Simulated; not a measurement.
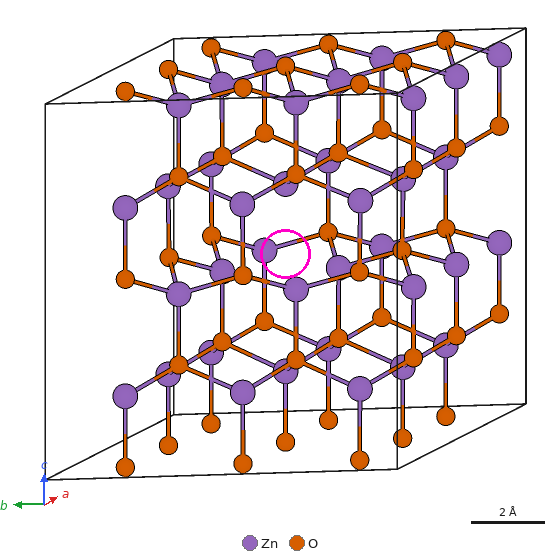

The image is a ball-and-stick drawing of a crystal, viewed from a general direction. The frame is the supercell; atoms at its boundary are shown with their periodic copies. The host is ZnO, in a cell of 72 sites, and the cell is neutral. A ring marks the defect's site.

> Where does the cell differ from the host, and how?

An oxygen vacancy. Around the empty site lie four Zn at about 2.0 Å.

The atoms were relaxed in the host's cell with DFT PBE, scalar-relativistic, plane waves, PAW.

Timing: the PBE relaxation behind this (71 atoms in its input) took 36 s of wall time on 4 threads of virtual AMD Turin (Zen 5), with a peak memory of 1.3 GiB. The machine was shared, and the program was a development build.
